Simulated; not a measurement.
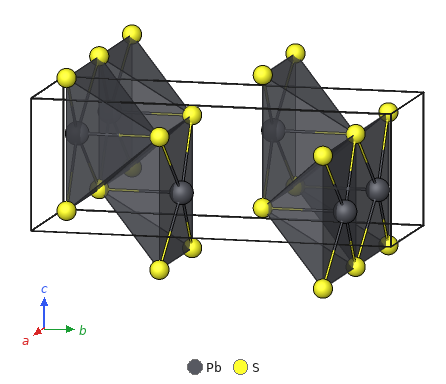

A polyhedral rendering, viewed slightly off an axis. The lines enclose the conventional unit cell; boundary atoms appear with their images. A few atoms beyond the faces are included.

PbS, space group Cmcm (No. 63), a = 4.127 Å, b = 11.739 Å, c = 4.260 Å, α = 90.00°, β = 90.00°, γ = 90.00°. It goes back to a structure listed in the Materials Project. Earlier steps of the study may have refined or changed the cell and positions. It was run through an electronic-structure code as a DFT input.

This one geometry was computed with an electronic-structure code (DFT, plane waves, PAW) at six levels of theory: LDA, HSE06, r2SCAN, PBE, PBE with spin-orbit coupling and r2SCAN0.

**Which level gives the highest pressure at this volume, and what does that say about its equilibrium volume?**

Highest: PBE (2.1 GPa) and PBE with spin-orbit coupling (1.9 GPa), which points to the largest equilibrium volume. Lowest, with the smallest volume: LDA (-2.7 GPa). Levels within 0.5 GPa of each other can't be told apart.

**How does the band gap change with the level of theory?**

PBE with spin-orbit coupling: a gap of 0.77 eV, direct; LDA: a gap of 0.95 eV, indirect; PBE: a gap of 1.11 eV, indirect; r2SCAN: a gap of 1.36 eV, indirect; HSE06: a gap of 1.61 eV, indirect; r2SCAN0: a gap of 2.37 eV, indirect.

**Collect the results in a table.**

| level | cutoff (eV) | k-mesh of the run's cell | gap (eV) | pressure (GPa) |
| --- | --- | --- | --- | --- |
| LDA | 420 | 6×6×6 | 0.95 | -2.7 |
| HSE06 | 420 | 4×4×4 | 1.61 | 0.6 |
| r2SCAN | 500 | 6×6×6 | 1.36 | 1.0 |
| PBE | 420 | 6×6×6 | 1.11 | 2.1 |
| PBE with spin-orbit coupling | 420 | 6×6×6 | 0.77 | 1.9 |
| r2SCAN0 | 500 | 4×4×4 | 2.37 | 0.2 |

Gaps are taken on the k-mesh, the band path or extra points of each run.

Run times: 6 timed runs behind this (inputs of 4 atoms) needed 1.5 to 60 s of wall time each (median 6.6 s), on 4 threads of Intel Xeon 6975P-C (Granite Rapids). Of these: LDA single point, 1.5 s; PBE band structure, 2.1 s; r2SCAN single point, 3.4 s; HSE06 single point, 42 s; r2SCAN0 single point, 60 s. Launch command: `dft run input.yaml --threads 4 --pin off --max-ram 7372MiB --backend cpu --events-out ev --progress --plain --runs-dir out`. This isn't a like-for-like benchmark. The hosts were shared with other jobs. The program was a development build.
